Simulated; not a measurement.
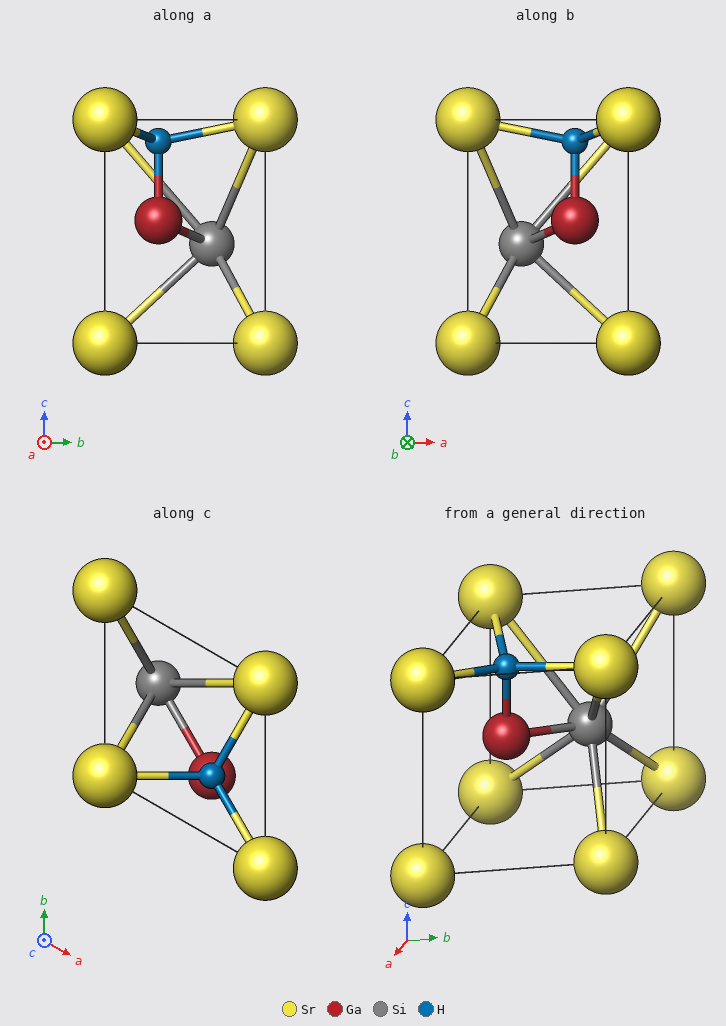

The crystal in a ball-and-stick representation, seen along the a axis, along the b axis, along the c axis and from a general direction. The conventional unit cell is outlined; an atom on or near a face, edge or corner is repeated at each equivalent position.

Edges and angles: a = 4.15 Å, b = 4.15 Å, c = 5.00 Å, α = 90.00°, β = 90.00°, γ = 120.00°.

Sticks mark Ga–H up to 2.09 Å, Ga–Si up to 3.03 Å, H–Sr up to 3.04 Å, Si–Sr up to 3.98 Å (cut-off distances).

### Find the formula by counting the atoms in the cell.

SrGaSiH. The cell holds 1 Sr, 1 Ga, 1 Si, 1 H, counting shared atoms by their share.

### Determine the space group.

P3m1 (No. 156), with Sr on 1a, Ga on 1c, Si on 1b and H on 1c.

### Is the bonded network molecular, chain-like, layered or three-dimensional?

With all bonds counted the structure is a three-dimensional framework. Leaving out the bonds to Sr, what remains is GaSiH layers parallel to (001).

Provenance: a structure as deposited in the Crystallography Open Database. The cell was then strained or its atoms displaced on purpose. It was run through an electronic-structure code as a DFT input.

Time and hardware: the run behind this (4 atoms in its input) took 7.4 s of wall time on one thread of Arm Neoverse V1, with a peak memory of 0.4 GiB. Command: `dft run input.yaml --threads 1 --pin off --max-ram 4096MiB --backend cpu --events-out ev --progress --plain --runs-dir out`. The host was shared, and the program was a development build.
